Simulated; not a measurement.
**What a change does: single-point calculation on MgO**

System: MgO (P1, 8 atoms in the cell).
Method of run A: DFT PBEsol, scalar-relativistic, plane waves, PAW, no spin polarisation.

The structure derives from an entry of the Crystallography Open Database. Text and figures count atoms from 1; the logs count them from 0 in places.

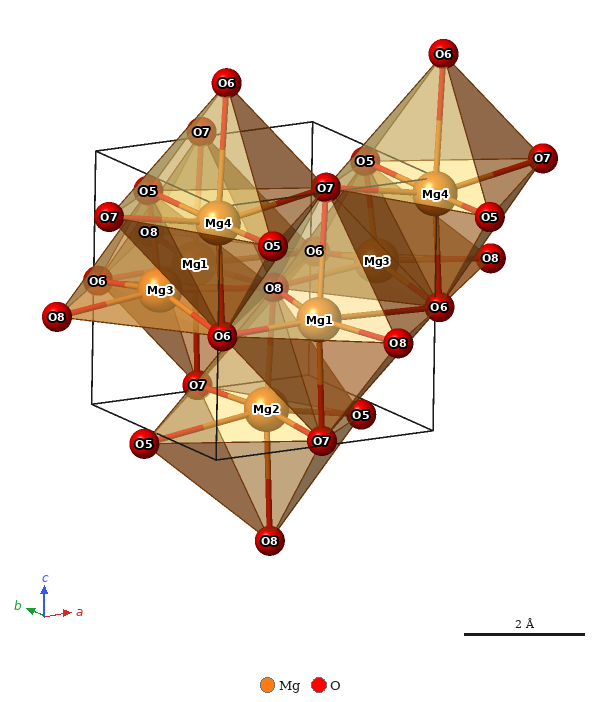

The input geometry (polyhedral view of the cell of the calculation, set on other vectors, seen at an oblique angle; polyhedra are completed across the faces of the cell; atoms are numbered from 1 in the order of the input). An atom can appear more than once, as a periodic image.

## Input, run A
```yaml
crystal:
  lattice:
    - [4.2349229058, -0.0410448149, -0.0210037258]
    - [0.0410448149, -4.3603791024, -0.0388561645]
    - [0.0210037258, -0.0388561645, -4.2080837446]
  atoms:
    - { symbol: Mg, position: [-0.0028675301, 0.5014502209, 0.4634539808] }
    - { symbol: Mg, position: [0.51027961, 0.0274410929, 0.5243690999] }
    - { symbol: Mg, position: [0.4809206898, 0.5649877501, 0.0051508134] }
    - { symbol: Mg, position: [0.0195437045, -0.0683863852, 0.0030315634] }
    - { symbol: O, position: [0.483173789, -0.0361475139, -0.0530522958] }
    - { symbol: O, position: [0.0162404431, 0.4811726605, 0.0298188172] }
    - { symbol: O, position: [0.0339733623, 0.0094749748, 0.5073733462] }
    - { symbol: O, position: [0.4587359314, 0.5200071999, 0.519854675] }
basis:
  ecutwfc: 420
kpoints:
  mp_grid: { grid: [6, 6, 6] }
hamiltonian:
  xc: pbesol
scf:
  occupations: { method: gaussian, width: 0.05 }
output:
  forces: true
  stress: true
  eigenvalues: true
```

Command:
```bash
dft run input.yaml --threads 2 --pin off --max-ram 5120MiB --backend cpu --events-out ev --progress --plain --runs-dir out
```

Hardware: 2 threads of Arm Neoverse V1, 24 GiB of memory available, shared host.

## Output, shortened to warnings, some set-up lines, iterations and results (run A)
```
Basis set: ecut = 420 eV, 1503 PW (Γ), exchange–correlation on 60×60×60 points (8 copies of the dense FFT grid, shifted against one another)
Symmetry: 1 space group operations
k-points: 112 of 216 (time reversal used)
Initial density: superposition of atomic densities (neutral atoms: chi_scale 0, normalization atom), corrected by the library's trained network
[...]
SCF iter   1: F=—  HF=-9900.993356 eV  |F-HF|=—  |Δ(HF+E_count)|=         —  Δρ=1.47e-2  dr2=1.37e-1  ethr=1.77e-3  ⟨swp⟩=6.2  Hψ=18925  notcnv=0  defer=10
SCF iter   2: F=—  HF=-9900.953186 eV  |F-HF|=—  |Δ(HF+E_count)|=   4.02e-2  Δρ=2.59e-3  dr2=2.33e-3  ethr=2.14e-4  ⟨swp⟩=2.0  Hψ=7404  notcnv=0  defer=334
SCF iter   3: F=—  HF=-9900.952581 eV  |F-HF|=—  |Δ(HF+E_count)|=   6.05e-4  Δρ=1.13e-3  dr2=7.76e-4  ethr=3.63e-6  ⟨swp⟩=2.2  Hψ=7016  notcnv=0  defer=222
SCF iter   4: F=—  HF=-9900.952553 eV  |F-HF|=—  |Δ(HF+E_count)|=   2.85e-5  Δρ=7.18e-4  dr2=2.88e-4  ethr=1.21e-6  ⟨swp⟩=2.0  Hψ=4784  notcnv=0  defer=222
SCF iter   5: F=—  HF=-9900.952491 eV  |F-HF|=—  |Δ(HF+E_count)|=   6.20e-5  Δρ=1.65e-4  dr2=2.46e-5  ethr=4.50e-7  ⟨swp⟩=2.0  Hψ=5795  notcnv=0  defer=222
SCF iter   6: F=—  HF=-9900.952607 eV  |F-HF|=—  |Δ(HF+E_count)|=   1.16e-4  Δρ=3.62e-5  dr2=1.43e-6  ethr=3.85e-8  ⟨swp⟩=2.0  Hψ=7282  notcnv=0  defer=222
SCF iter   7: F=—  HF=-9900.952607 eV  |F-HF|=—  |Δ(HF+E_count)|=   1.62e-8  Δρ=1.79e-5  dr2=1.91e-7  ethr=2.24e-9  ⟨swp⟩=2.0  Hψ=5900  notcnv=0  defer=222
SCF iter   8: F=-9900.952607 eV  HF=-9900.952607 eV  |F-HF|=4.42e-10  |Δ(HF+E_count)|=   4.57e-8  Δρ=4.55e-6  dr2=1.01e-8  ethr=1.56e-10  ⟨swp⟩=7.8  Hψ=16626  notcnv=0
SCF 1 converged in 8 iterations: F = -9900.952607 eV  dr2 = 1.01e-8
SCF converged after 8 iterations
Free energy (F): -9900.952607 eV
Harris-Foulkes:  -9900.952607 eV  (|F-HF|=4.42e-10)
Internal energy: -9900.952607 eV  (E = F + TS)
E sigma→0 (E₀):  -9900.952607 eV
Fermi energy:    9.557410 eV
--- Per-component energies (eV) ---
  E_band       = -1200.096365
  E_kinetic    = 1021.830619
  E_local      = -6715.667941  (includes V_loc(G=0)·N_el)
  E_nonlocal   = 576.042790
  E_hartree    = 2348.202167
  E_xc         = -415.854667
  E_vxc        = -535.808812  (∫ρ·V_xc dr)
  E_paw        = -1731.461145  (= ΣΔE_a)
  E_vpaw       = -242.905962  (= ΣTr[D̂ρ^β])
  E_aug_tail   = 0.009894  (compensation charges beyond the density's cutoff)
  E_ewald      = -4984.430925
  E_core_change = 0.376601  (= ΣΔE_core)
  E_smearing   = -0.000000  (= −TS)
  E_closure    = 0.000000  (closes the sum)
  Σ components = -9900.952607   (vs F -9900.952607, Δ=0.00e0)
--- Forces (eV/Å), atoms counted from 1 ---
  atom   1  Mg    -0.28097878     0.68924939    -3.00225657
  atom   2  Mg    -0.04047430    -0.34075487     2.30553271
  atom   3  Mg     0.87922037     4.85387460    -0.10817077
  atom   4  Mg    -0.91705710    -2.86459196     0.45127032
  atom   5  O      1.39526100    -3.04405802    -3.54180448
  atom   6  O     -1.26944274    -0.31765392     2.09206455
  atom   7  O     -1.96704254     0.53106628     0.73075585
  atom   8  O      2.20053802     0.49283051     1.07258125
  max |Σ_I F_I| component: 3.80e-5 eV/Å
--- Stress (GPa, compression-positive) ---
        2.806642       2.864958       1.014669
        2.864960      10.430380      -4.838350
        1.014668      -4.838350      13.586882
  P = ⅓ Tr σ = 8.9413 GPa (89.413 kbar)
```

For run B the input was changed thus:
```diff
-    - [4.2349229058, -0.0410448149, -0.0210037258]
-    - [0.0410448149, -4.3603791024, -0.0388561645]
-    - [0.0210037258, -0.0388561645, -4.2080837446]
+    - [4.2400261498, 0.1230923425, -0.0495345033]
+    - [-0.1230923425, -4.3488065764, 0.1675360144]
+    - [0.0495345033, 0.1675360144, -4.338134455]
-    - { symbol: Mg, position: [-0.0028675301, 0.5014502209, 0.4634539808] }
-    - { symbol: Mg, position: [0.51027961, 0.0274410929, 0.5243690999] }
-    - { symbol: Mg, position: [0.4809206898, 0.5649877501, 0.0051508134] }
-    - { symbol: Mg, position: [0.0195437045, -0.0683863852, 0.0030315634] }
-    - { symbol: O, position: [0.483173789, -0.0361475139, -0.0530522958] }
-    - { symbol: O, position: [0.0162404431, 0.4811726605, 0.0298188172] }
-    - { symbol: O, position: [0.0339733623, 0.0094749748, 0.5073733462] }
-    - { symbol: O, position: [0.4587359314, 0.5200071999, 0.519854675] }
+    - { symbol: Mg, position: [-0.0004850065, 0.4942042346, 0.50609893] }
+    - { symbol: Mg, position: [0.4948344062, -0.0026204142, 0.4921733186] }
+    - { symbol: Mg, position: [0.5099794505, 0.5078686483, -0.0024307289] }
+    - { symbol: Mg, position: [-0.0049748012, 0.0062137141, -0.0104764491] }
+    - { symbol: O, position: [0.5019828638, -0.0074034808, 0.0070694577] }
+    - { symbol: O, position: [-0.0009489344, 0.5040248226, -0.0040463254] }
+    - { symbol: O, position: [-0.0069941091, -0.0088503291, 0.5071295116] }
+    - { symbol: O, position: [0.5066061307, 0.5065628044, 0.5044822853] }
```

What does this change do to the results?

With the same functional and potentials, run B lies 246.3 meV per atom lower. The gap on the mesh goes from 3.91 to 3.58 eV. The pressure goes from 8.94 to −8.05 GPa. The largest force goes from 4.934 to 0.579 eV/Å. The volume per atom goes from 9.71 to 9.97 Å³. The SCF takes 6 iterations against 8. The plane waves at Γ go from 1503 to 1561.

## Output, shortened to warnings, some set-up lines, iterations and results (run B)
```
Basis set: ecut = 420 eV, 1561 PW (Γ), exchange–correlation on 60×60×60 points (8 copies of the dense FFT grid, shifted against one another)
Symmetry: 1 space group operations
k-points: 112 of 216 (time reversal used)
Initial density: superposition of atomic densities (neutral atoms: chi_scale 0, normalization atom), corrected by the library's trained network
[...]
SCF iter   1: F=—  HF=-9902.962015 eV  |F-HF|=—  |Δ(HF+E_count)|=         —  Δρ=1.42e-2  dr2=1.30e-1  ethr=1.77e-3  ⟨swp⟩=6.0  Hψ=18677  notcnv=0  defer=39
SCF iter   2: F=—  HF=-9902.927695 eV  |F-HF|=—  |Δ(HF+E_count)|=   3.43e-2  Δρ=4.46e-3  dr2=1.60e-2  ethr=2.03e-4  ⟨swp⟩=2.0  Hψ=6456  notcnv=0  defer=340
SCF iter   3: F=—  HF=-9902.923626 eV  |F-HF|=—  |Δ(HF+E_count)|=   4.07e-3  Δρ=9.20e-4  dr2=4.38e-4  ethr=2.50e-5  ⟨swp⟩=2.0  Hψ=5830  notcnv=0  defer=228
SCF iter   4: F=—  HF=-9902.923584 eV  |F-HF|=—  |Δ(HF+E_count)|=   4.15e-5  Δρ=8.47e-5  dr2=4.97e-6  ethr=6.84e-7  ⟨swp⟩=2.2  Hψ=5966  notcnv=0  defer=228
SCF iter   5: F=—  HF=-9902.922759 eV  |F-HF|=—  |Δ(HF+E_count)|=   8.25e-4  Δρ=2.17e-5  dr2=1.64e-7  ethr=7.77e-9  ⟨swp⟩=2.0  Hψ=7723  notcnv=0  defer=228
SCF iter   6: F=-9902.922759 eV  HF=-9902.922759 eV  |F-HF|=2.78e-9  |Δ(HF+E_count)|=   1.38e-7  Δρ=2.85e-6  dr2=4.28e-9  ethr=1.56e-10  ⟨swp⟩=7.8  Hψ=17688  notcnv=0
SCF 1 converged in 6 iterations: F = -9902.922759 eV  dr2 = 4.28e-9
SCF converged after 6 iterations
Free energy (F): -9902.922759 eV
Harris-Foulkes:  -9902.922759 eV  (|F-HF|=2.78e-9)
Internal energy: -9902.922759 eV  (E = F + TS)
E sigma→0 (E₀):  -9902.922759 eV
Fermi energy:    9.356261 eV
--- Per-component energies (eV) ---
  E_band       = -1221.672185
  E_kinetic    = 1012.671082
  E_local      = -6573.551748  (includes V_loc(G=0)·N_el)
  E_nonlocal   = 574.656901
  E_hartree    = 2271.744232
  E_xc         = -413.157503
  E_vxc        = -532.224901  (∫ρ·V_xc dr)
  E_paw        = -1732.746447  (= ΣΔE_a)
  E_vpaw       = -246.719319  (= ΣTr[D̂ρ^β])
  E_aug_tail   = 0.009804  (compensation charges beyond the density's cutoff)
  E_ewald      = -5042.925682
  E_core_change = 0.376601  (= ΣΔE_core)
  E_smearing   = -0.000000  (= −TS)
  E_closure    = -0.000000  (closes the sum)
  Σ components = -9902.922759   (vs F -9902.922759, Δ=0.00e0)
--- Forces (eV/Å), atoms counted from 1 ---
  atom   1  Mg     0.10466401    -0.18429910     0.20681904
  atom   2  Mg     0.07714286    -0.00103438    -0.20965873
  atom   3  Mg    -0.35444877     0.15746203    -0.11251667
  atom   4  Mg     0.20030400     0.18373456    -0.30663815
  atom   5  O     -0.18094040    -0.42816243     0.16850552
  atom   6  O      0.19334236     0.26414485    -0.17111577
  atom   7  O      0.30556165    -0.41952328     0.25637265
  atom   8  O     -0.34563003     0.42767787     0.16822306
  max |Σ_I F_I| component: 9.04e-6 eV/Å
--- Stress (GPa, compression-positive) ---
       -6.577379      -8.144477       4.280711
       -8.144477      -8.920405      10.142431
        4.280711      10.142431      -8.638596
  P = ⅓ Tr σ = -8.0455 GPa (-80.455 kbar)
```

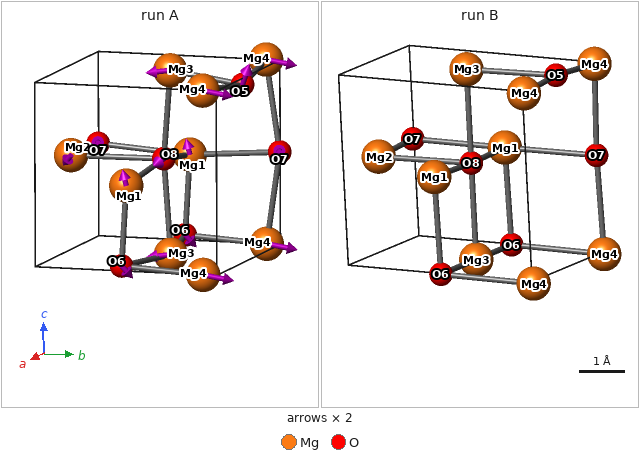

The two input geometries at one scale (ball-and-stick view of the cell of the calculation, seen slightly off an axis). The pink arrows on the first give the shifts of the atoms relative to the cell, with their mean removed, magnified 2 times. The atom that moves furthest relative to the cell is Mg4 (0.36 Å). By element the largest moves are Mg 0.36 Å, O 0.29 Å. (The mean shift of all atoms is removed.) Cell: a 4.235 → 4.242 Å (+0.2 %), b 4.361 → 4.354 Å (−0.2 %), c 4.208 → 4.342 Å (+3.2 %), α 89.0° → 94.4°, β 89.4° → 88.6°, γ 88.9° → 93.3°. Volume +2.7 %. Among the contacts that change: Mg2–O5 1.798 → 2.238 Å, Mg3–O5 2.637 → 2.245 Å, Mg1–O6 1.830 → 2.219 Å, Mg4–O6 2.401 → 2.164 Å.

## The two runs side by side

| quantity | run A | run B |
| --- | --- | --- |
| outcome | converged | converged |
| free energy per atom (eV) | −1237.6191 | −1237.8653 |
| gap on the mesh (eV) | 3.91 | 3.58 |
| pressure (GPa) | 8.94 | −8.05 |
| volume per atom (Å³) | 9.71 | 9.97 |
| largest force (eV/Å) | 4.934 | 0.579 |
| SCF iterations | 8 | 6 |
| irreducible k-points | 112 | 112 |
| plane waves at Γ | 1503 | 1561 |
| wall time (shared host) | 16 s | 14 s |

For run B: The cell is under a tension of 8.0 GPa at this level, so it is not at its volume of zero pressure.
